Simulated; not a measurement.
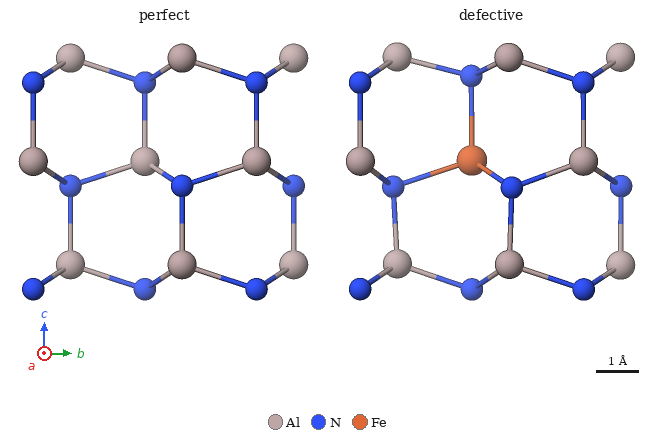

Left: perfect AlN. Right: the same region with one point defect, after relaxing the atoms in a supercell of 36 sites. The picture is a ball-and-stick view of the atoms within 4.6 Å of one point, in a slice 3.4 Å thick across the line of sight, seen along the a axis.

Theory: DFT PBE, scalar-relativistic, plane waves, PAW. Settings: plane-wave cutoff 420 eV; k-point mesh 2 × 2 × 2; occupations gaussian; smearing width 0.01 eV; mesh shifted by (0.5, 0.5, 0.5); collinear spin. The cell is small and the k-mesh coarse, so the numbers are rough. A uniform background neutralises the charged cell. The axes drawn are those of the host's conventional cell.

Q: Which defect is it?

A: An aluminium atom is replaced by iron.

The charge state of the cell is −1.

Q: How does the lattice respond?

A: In the host the Al atom has 4 N at 1.90 to 1.91 Å; the Fe atom ends with 4 N at 2.02 to 2.05 Å. Of the host's atoms, a nitrogen atom moves furthest from its site, by 0.16 Å. The cell's net moment is 4.00 μB.

Wall time of the runs with 36 atoms in the input, where recorded: PBE single point, 2.7 s on 4 threads of AMD EPYC 7R43 (Zen 3); PBE relaxation, 3.5 min on 4 threads of Arm Neoverse V2. This isn't a like-for-like benchmark. The machines were shared with other jobs. The program was a development build.
